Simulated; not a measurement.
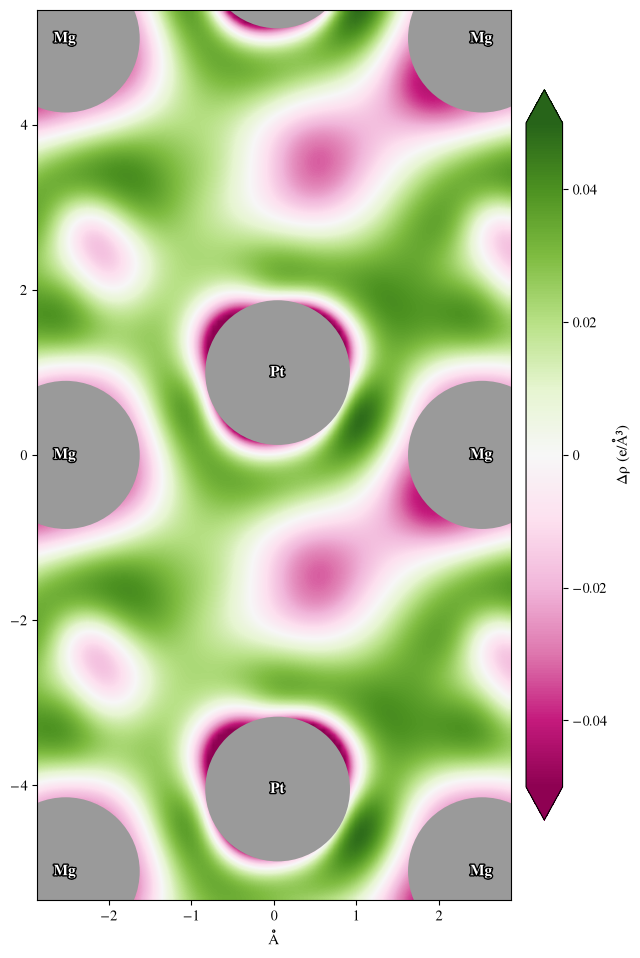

*MgPt. Density of the crystal less the sum of free-atom densities: a map on the (010) plane of the conventional cell, with grey discs over the atomic cores. Cores are masked to 0.9 Å (Mg) and 0.9 Å (Pt).*

Space group P2_13; the calculation finds a residual pressure of about 4 GPa at this fixed cell. The cell comes from a database of computed structures, not from a measurement.

The calculation used an electronic-structure code, DFT PBE, scalar-relativistic, plane waves, PAW.

The plotted fields are those of the smooth pseudo-waves, so they aren't physical inside the PAW spheres.

### Describe the bonding charge.

Mg–Pt (2.64 Å): Δρ is +0.03 e/Å³ at the midpoint.
Pt–Pt (3.10 Å): Δρ is +0.03 e/Å³ at the midpoint (this contact isn't in the plane drawn).
Mg–Mg (3.12 Å): Δρ is −0.008 e/Å³ at the midpoint (this contact isn't in the plane drawn).
Over the whole cell, outside the masked cores, the largest gain, 0.05 e/Å³, lies 1.2 Å from a platinum nucleus and 1.5 Å from a magnesium one, and the largest loss lies at the edge of the masked core of Pt.
In all about 0.20 e an atom is rearranged against the free atoms.
Bader charges: Mg +1.56 and Pt −1.56 e. Among metals such charges hang on how the charge between the atoms is shared out.

### Metal or insulator at this level?

It is metallic at this level of theory.

The run took 60 s on 2 threads of Arm Neoverse V1, on a shared host, peak memory 0.63 GiB.
